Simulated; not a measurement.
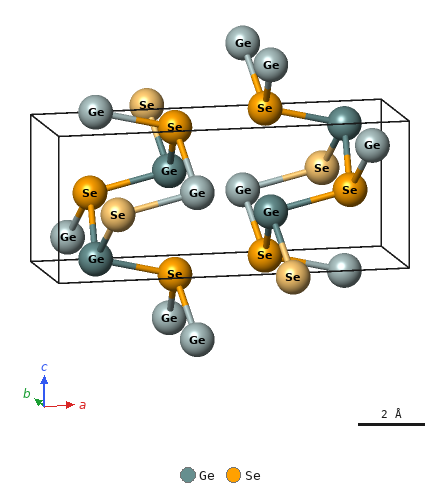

**Figure 1.** The structure (ball-and-stick view of the cell of the calculation, seen slightly off an axis; neighbours outside the cell are drawn fainter). An atom can appear more than once, as a periodic image.

**Run report: GeSe, band-structure calculation**

The run: band-structure calculation of GeSe (8 atoms in the cell). Method and program: DFT, PBE, plane waves, PAW, no spin polarisation.

The structure derives from a Materials Project entry. The geometry comes from this level: r2SCAN (a point of a series of strains). It belongs to a series of runs on one base structure; here: hydrostatic strain -2.0%. Figures and captions count atoms from 1; the log counts them from 0 in places.

The program's output:
```
scf.n_extra_bands = 6 over 60 filled bands (N_el = 120.0): the run solves 66 bands
Engine: dft, x86_64-unknown-linux-gnu
Pseudopotentials: kind: paw
Pseudopotential: Ge, paw, valence charge 14, recommended cutoff 420 eV (normal), Ge.paw
Pseudopotential: Se, paw, valence charge 16, recommended cutoff 420 eV (normal), Se.paw
Functional definition: PBE
  parameter kappa = 0.804
  parameter beta = 0.06672455060314922
  exchange = pbe_x(kappa = kappa, mu = beta*pi^2/3)
  correlation = pbe_c(beta = beta)
Crystal: 8 atoms, lattice volume = 187.305 Å³
Basis set: ecut = 420 eV, 3663 PW (Γ), exchange–correlation on 150×50×64 points (8 copies of the dense FFT grid, shifted against one another)
Bands: 66, of which v1, the nominal top of the filled ones, is band 60 counted from 1 (59 counted from 0)
Symmetry: 8 space group operations
Space group: Pnma (ITA 62), of the structure as read, at distance tolerance 5.7e-5 Å
k-points: 32 of 72
Non-local potential: Ge, projectors of the file, l = 0: 2, l = 1: 2, l = 2: 3, l = 3: 1
Non-local potential: Se, projectors of the file, l = 0: 2, l = 1: 2, l = 2: 3, l = 3: 1
PAW form: soft (Blöchl's): semilocal exchange-correlation on the pseudo side does not see the compensation charge
PAW one-centre angular grid: Ge, 590 points (default); XC on 64 Gauss nodes
PAW one-centre angular grid: Se, 590 points (default); XC on 64 Gauss nodes
Initial density: superposition of atomic densities (neutral atoms: chi_scale 0, normalization atom), corrected by the library's trained network
Initial wavefunctions: pseudopotential atomic-orbital guess
Functional: x = pbe(κ = 0.804, μ = 0.2195149727645171), c = pbe(β = 0.06672455060314922)
SCF iter   1: F=—  HF=-39057.922108 eV  |F-HF|=—  |Δ(HF+E_count)|=         —  Δρ=1.44e-3  dr2=4.90e-3  ethr=1.77e-3  ⟨swp⟩=6.0  Hψ=7598  notcnv=0
preconditioner: auto → Resta (q_TF=auto, 2.533 Å⁻¹)  ε∞=5.3  [insulator: Δε(μ)=0.623 eV  Ē_g=8.288 eV  σ=0.020 eV  W_gap=1.00  n_scr=56 (ndim 8)  ℏωp=17.2 eV  f_vac=0.003  D(μ)=0.00/eV (n_scr^D=0)  ε∞_Penn≈5.3]
SCF iter   2: F=—  HF=-39057.920347 eV  |F-HF|=—  |Δ(HF+E_count)|=   1.76e-3  Δρ=8.09e-4  dr2=1.38e-3  ethr=4.09e-6  ⟨swp⟩=2.1  Hψ=4585  notcnv=0  defer=46
SCF iter   3: F=—  HF=-39057.920824 eV  |F-HF|=—  |Δ(HF+E_count)|=   4.78e-4  Δρ=2.20e-4  dr2=9.89e-5  ethr=1.15e-6  ⟨swp⟩=2.0  Hψ=4113  notcnv=0  defer=46
SCF iter   4: F=—  HF=-39057.920775 eV  |F-HF|=—  |Δ(HF+E_count)|=   4.90e-5  Δρ=1.05e-4  dr2=2.39e-5  ethr=8.24e-8  ⟨swp⟩=2.0  Hψ=3977  notcnv=0  defer=46
SCF iter   5: F=—  HF=-39057.920803 eV  |F-HF|=—  |Δ(HF+E_count)|=   2.73e-5  Δρ=2.77e-5  dr2=1.84e-6  ethr=1.99e-8  ⟨swp⟩=2.0  Hψ=3977  notcnv=0  defer=46
SCF iter   6: F=—  HF=-39057.920804 eV  |F-HF|=—  |Δ(HF+E_count)|=   1.28e-6  Δρ=9.61e-6  dr2=1.53e-7  ethr=1.53e-9  ⟨swp⟩=2.0  Hψ=3977  notcnv=0  defer=46
SCF iter   7: F=—  HF=-39057.920804 eV  |F-HF|=—  |Δ(HF+E_count)|=   1.36e-7  Δρ=5.03e-6  dr2=4.09e-8  ethr=8.33e-11  ⟨swp⟩=10.0  Hψ=14111  notcnv=0
SCF iter   8: F=-39057.920804 eV  HF=-39057.920804 eV  |F-HF|=1.59e-9  |Δ(HF+E_count)|=   4.34e-8  Δρ=1.03e-6  dr2=1.46e-9  ethr=3.41e-11  ⟨swp⟩=7.0  Hψ=12610  notcnv=0
SCF 1 converged in 8 iterations: F = -39057.920804 eV  dr2 = 1.46e-9
  greatest PAW one-centre occupation: 1.000 electrons in one spin orbital (limit 2), on the Se atom at site 7 (counted from 0), in its partial waves of l = 2
```

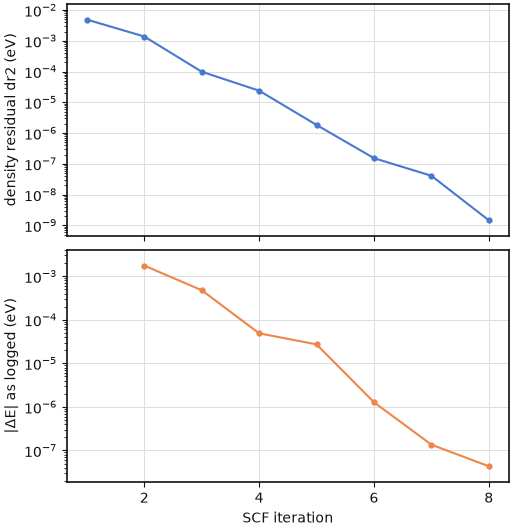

**Figure 2.** Convergence of the self-consistent field: density residual dr2 and size of the energy change against the SCF iteration. The residual falls at every step.

```
NSCF: frozen V_eff on 8 k-points
SCF converged after 8 iterations
Free energy (F): -39057.920804 eV
Harris-Foulkes:  -39057.920804 eV  (|F-HF|=1.59e-9)
Internal energy: -39057.920804 eV  (E = F + TS)
E sigma→0 (E₀):  -39057.920804 eV
Fermi energy:    8.811988 eV
--- Per-component energies (eV) ---
  E_band       = -2108.895928
  E_kinetic    = 914.155934
  E_local      = -19130.593622  (includes V_loc(G=0)·N_el)
  E_nonlocal   = -724.627031
  E_hartree    = 8912.003016
  E_xc         = -719.071132
  E_vxc        = -650.160267  (∫ρ·V_xc dr)
  E_paw        = -15706.115140  (= ΣΔE_a)
  E_vpaw       = -341.677215  (= ΣTr[D̂ρ^β])
  E_aug_tail   = -0.001213  (compensation charges beyond the density's cutoff)
  E_ewald      = -12603.671616
  E_smearing   = -0.000000  (= −TS)
  E_closure    = 0.000000  (closes the sum)
  Σ components = -39057.920804   (vs F -39057.920804, Δ=0.00e0)
--- Forces (eV/Å), atoms counted from 1 ---
  atom   1  Ge    -0.22031075    -0.00000000    -0.21999932
  atom   2  Ge     0.22031075     0.00000000     0.21999932
  atom   3  Ge     0.22031075    -0.00000000    -0.21999932
  atom   4  Ge    -0.22031075     0.00000000     0.21999932
  atom   5  Se     0.13310621    -0.00000000    -0.22614156
  atom   6  Se    -0.13310621     0.00000000     0.22614156
  atom   7  Se    -0.13310621    -0.00000000    -0.22614156
  atom   8  Se     0.13310621     0.00000000     0.22614156
  max |Σ_I F_I| component: 1.11e-16 eV/Å
--- Stress (GPa, compression-positive) ---
        2.487066       0.000000      -0.000000
        0.000000       4.511368      -0.000000
       -0.000000      -0.000000       2.815158
  P = ⅓ Tr σ = 3.2712 GPa (32.712 kbar)
--- Band table (eV; the first three rows and the last of 32) ---
  k-point 0: bands = ["-39.2527", "-39.2527", "-39.2525", "-39.2524", "-39.2511", "-39.2510", "-39.2507", "-39.2507", "-39.2123", "-39.2121", "-39.2120", "-39.2118", "-39.2041", "-39.2040", "-39.2039", "-39.2038", "-39.1933", "-39.1932", "-39.1928", "-39.1927", "-16.1455", "-16.1429", "-16.1396", "-16.1377", "-16.1372", "-16.1363", "-16.1356", "-16.1349", "-16.1067", "-16.1054", "-16.1010", "-16.0998", "-16.0996", "-16.0973", "-16.0893", "-16.0869", "-16.0813", "-16.0812", "-16.0780", "-16.0778", "-6.2105", "-5.8970", "-4.8367", "-4.3413", "0.2088", "0.7216", "2.4786", "2.9619", "3.0273", "4.3608", "4.5524", "4.7890", "5.3407", "5.6989", "6.3418", "6.5893", "7.1155", "7.3546", "7.4432", "8.4949", "9.1291", "10.7733", "11.1083", "11.2017", "11.4176", "11.4215"]
  k-point 1: bands = ["-39.2527", "-39.2526", "-39.2525", "-39.2525", "-39.2511", "-39.2510", "-39.2507", "-39.2507", "-39.2123", "-39.2121", "-39.2120", "-39.2118", "-39.2041", "-39.2040", "-39.2039", "-39.2038", "-39.1932", "-39.1932", "-39.1928", "-39.1927", "-16.1450", "-16.1426", "-16.1399", "-16.1381", "-16.1373", "-16.1363", "-16.1359", "-16.1350", "-16.1061", "-16.1047", "-16.1011", "-16.0998", "-16.0995", "-16.0975", "-16.0892", "-16.0870", "-16.0812", "-16.0809", "-16.0783", "-16.0781", "-6.0937", "-5.7864", "-4.8613", "-4.4162", "-0.1246", "0.6193", "1.6858", "2.3778", "3.2722", "4.7644", "5.2793", "5.3550", "5.4748", "5.8200", "6.6132", "6.8431", "6.9611", "7.0816", "7.7693", "8.2959", "9.2802", "10.5592", "11.0774", "11.0822", "11.2050", "11.6263"]
  k-point 2: bands = ["-39.2527", "-39.2526", "-39.2526", "-39.2525", "-39.2510", "-39.2509", "-39.2508", "-39.2507", "-39.2122", "-39.2120", "-39.2120", "-39.2118", "-39.2041", "-39.2040", "-39.2039", "-39.2038", "-39.1932", "-39.1931", "-39.1929", "-39.1928", "-16.1438", "-16.1416", "-16.1409", "-16.1390", "-16.1374", "-16.1366", "-16.1362", "-16.1354", "-16.1045", "-16.1029", "-16.1016", "-16.1001", "-16.0991", "-16.0979", "-16.0888", "-16.0875", "-16.0809", "-16.0803", "-16.0792", "-16.0787", "-5.7722", "-5.4808", "-5.0056", "-4.6654", "-0.4565", "0.5057", "0.5422", "1.4967", "3.7433", "5.2638", "5.8408", "6.1454", "6.1677", "6.2620", "6.5838", "6.6909", "6.9089", "7.8536", "7.9082", "8.3493", "9.7121", "9.8776", "10.1670", "10.7993", "11.0882", "11.3771"]
  k-point 31: bands = ["-39.2528", "-39.2528", "-39.2528", "-39.2528", "-39.2503", "-39.2503", "-39.2503", "-39.2503", "-39.2120", "-39.2120", "-39.2120", "-39.2120", "-39.2041", "-39.2041", "-39.2041", "-39.2041", "-39.1927", "-39.1927", "-39.1927", "-39.1927", "-16.1446", "-16.1446", "-16.1446", "-16.1446", "-16.1309", "-16.1309", "-16.1309", "-16.1309", "-16.1042", "-16.1042", "-16.1042", "-16.1042", "-16.0962", "-16.0962", "-16.0962", "-16.0962", "-16.0755", "-16.0755", "-16.0755", "-16.0755", "-4.4424", "-4.4424", "-4.4424", "-4.4424", "0.3153", "0.3153", "0.3153", "0.3153", "3.7182", "3.7182", "3.7182", "3.7182", "4.3552", "4.3552", "4.3552", "4.3552", "6.9476", "6.9476", "6.9476", "6.9476", "10.9299", "10.9299", "10.9299", "10.9299", "12.9998", "12.9998"]
```

File v_z.tsv:
```
# z_ang	v_es[eV]	v_tot[eV]
# format = dft-planar-average/11
# xc	pbe
# density_cutoff_ev	1680
# datasets	Ge=:simpson_from_first_knot:soft	Se=:simpson_from_first_knot:soft
# lattice	11.014614668	0.000000000	0.000000000
# lattice	0.000000000	3.718116913	0.000000000
# lattice	0.000000000	0.000000000	4.573580059
# sites	8
# site	32	1.376616660	0.929529228	0.526777360
# site	32	9.637998007	2.788587685	4.046802699
# site	32	4.130690674	2.788587685	2.813567389
# site	32	6.883923994	0.929529228	1.760012669
# site	34	9.375960296	0.929529228	2.340301086
# site	34	1.638654372	2.788587685	2.233278973
# site	34	7.145961706	2.788587685	0.053511056
# site	34	3.868652962	0.929529228	4.520069002
0.000000	4.332471e0	-6.102797e0
0.142924	4.404876e0	-5.970123e0
0.285849	4.607336e0	-5.585124e0
0.428773	4.903027e0	-5.002111e0
0.571698	5.343378e0	-4.241795e0
0.714622	6.039401e0	-3.246694e0
0.857546	6.853400e0	-2.167690e0
1.000471	7.415250e0	-1.397107e0
1.143395	7.583020e0	-1.141444e0
1.286319	7.415250e0	-1.397107e0
1.429244	6.853400e0	-2.167690e0
1.572168	6.039401e0	-3.246694e0
1.715093	5.343378e0	-4.241795e0
1.858017	4.903027e0	-5.002111e0
2.000941	4.607336e0	-5.585124e0
2.143866	4.404876e0	-5.970123e0
2.286790	4.332471e0	-6.102797e0
2.429714	4.404876e0	-5.970123e0
2.572639	4.607336e0	-5.585124e0
2.715563	4.903027e0	-5.002111e0
2.858488	5.343378e0	-4.241795e0
3.001412	6.039401e0	-3.246694e0
3.144336	6.853400e0	-2.167690e0
3.287261	7.415250e0	-1.397107e0
3.430185	7.583020e0	-1.141444e0
3.573109	7.415250e0	-1.397107e0
3.716034	6.853400e0	-2.167690e0
3.858958	6.039401e0	-3.246694e0
4.001883	5.343378e0	-4.241795e0
4.144807	4.903027e0	-5.002111e0
4.287731	4.607336e0	-5.585124e0
4.430656	4.404876e0	-5.970123e0
```

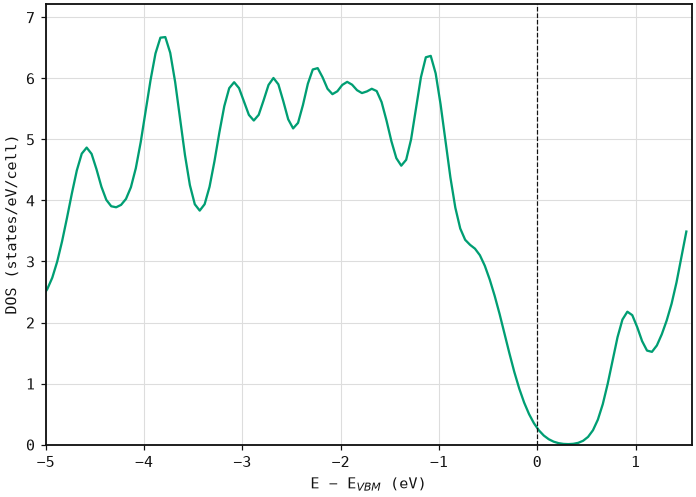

**Figure 3.** Density of states (the curve is built from the levels of the k mesh with Gaussians 0.3 eV wide, which also blur the band edges), with energies from the valence-band top. There is a gap of 0.63 eV on the k-point mesh. The curves stop near 1.2 eV above the Fermi level, where the computed bands end. Small ripples come from the finite k-point mesh.

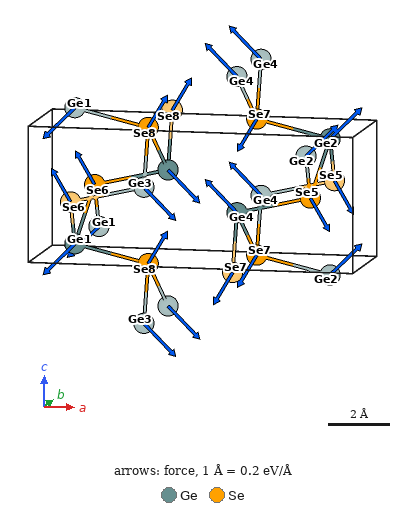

**Figure 4.** Forces on the atoms as blue arrows (ball-and-stick view of the cell of the calculation, seen slightly off an axis; neighbours outside the cell are drawn fainter; atoms are numbered from 1 in the order of the input). The largest act on all 4 Ge atoms (0.31 eV/Å); all 4 Se atoms (0.26 eV/Å). The geometry is not a stationary point of this energy.

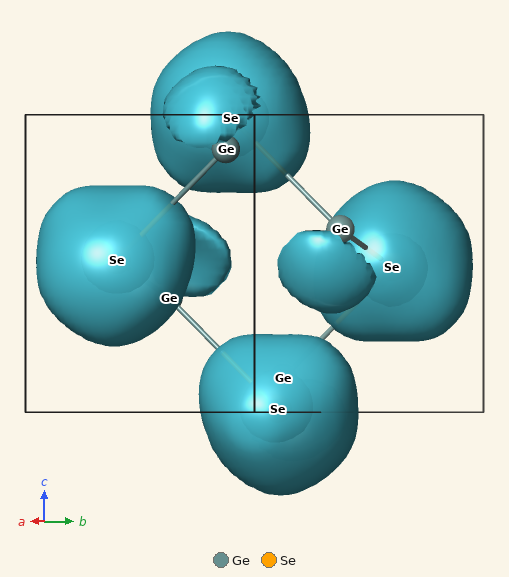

**Figure 5.** Isosurface of the electron localisation function at 0.65 (cyan), seen along [110]. Core shells and regions of very low density are left out. Sticks mark near contacts. The outline is the cell set on symmetry axes. Along the contacts the grid gives the following. Ge–Se (2.54 Å): the ELF is about 0.70 at the midpoint. The plotted fields are those of the smooth pseudo-waves, so they aren't physical inside the PAW spheres.

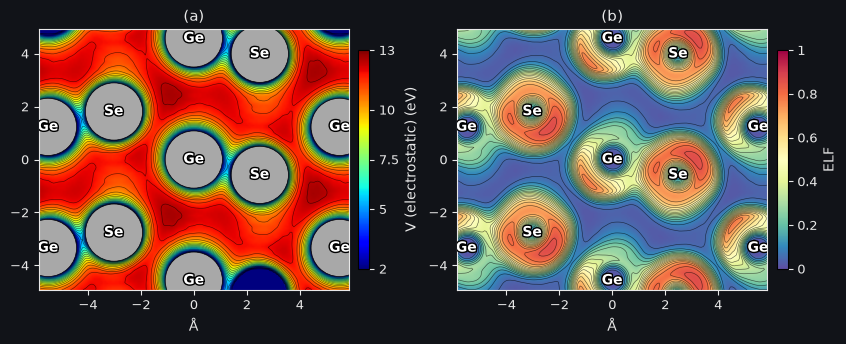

**Figure 6.** (a) electrostatic potential energy of an electron; (b) ELF on the (010) plane of the conventional cell. Grey discs, where drawn, cover atomic cores. The section cuts through Ge and Se sites. Ge–Se (2.56 Å): the ELF is about 0.70 at the midpoint. Outside the cores the potential energy rises away from the atoms and is highest about 2.2 Å from the nearest atoms; outside the discs it spans about 10 eV, and its zero is arbitrary.

This output came from the following input.

Input file:
```yaml
crystal:
  lattice:
    - [11.0146146676, 0.0, 0.0]
    - [0.0, 3.7181169129, 0.0]
    - [0.0, 0.0, 4.5735800585]
  atoms:
    - { symbol: Ge, position: [0.1249809187, 0.25, 0.1151783402] }
    - { symbol: Ge, position: [0.8750190813, 0.75, 0.8848216598] }
    - { symbol: Ge, position: [0.3750190813, 0.75, 0.6151783402] }
    - { symbol: Ge, position: [0.6249809187, 0.25, 0.3848216598] }
    - { symbol: Se, position: [0.8512290787, 0.25, 0.5117000371] }
    - { symbol: Se, position: [0.1487709213, 0.75, 0.4882999629] }
    - { symbol: Se, position: [0.6487709213, 0.75, 0.0117000371] }
    - { symbol: Se, position: [0.3512290787, 0.25, 0.9882999629] }
kpoints:
  mp_grid: { grid: [2, 6, 6] }
  band_path:
    path:
      - [0.0, 0.0, 0.0]
      - [0.5, 0.0, 0.0]
      - [0.5, 0.5, 0.0]
      - [0.0, 0.5, 0.0]
      - [0.0, 0.0, 0.5]
      - [0.5, 0.0, 0.5]
      - [0.5, 0.5, 0.5]
      - [0.0, 0.5, 0.5]
    npoints: 1
hamiltonian:
  xc: pbe
scf:
  occupations: { method: fermi_dirac, width: 0.02 }
  n_extra_bands: 6
output:
  forces: true
  stress: true
  eigenvalues: true
  write_density: true
  write_potential: true
  elf: true
  volumetric_format: npy
```

Launched with:
```bash
dft run input.yaml --threads 2 --pin off --max-ram 18432MiB --backend cpu --events-out ev --progress --plain --runs-dir out
```

Key numbers:

- outcome: converged
- space group (tolerance 0.01 Å): Pnma (62)
- electrons treated: 120
- free energy: −39057.9208 eV
- Fermi energy: 8.812 eV
- band gap: 0.63 eV
- pressure: 3.27 GPa
- largest force (length of the vector): 0.311 eV/Å
- hardware: 2 threads of AMD EPYC (Zen 3), 264 GiB of memory available, shared host
- wall time: 13 s (CPU time 26 s)
- peak memory: 0.8 GiB
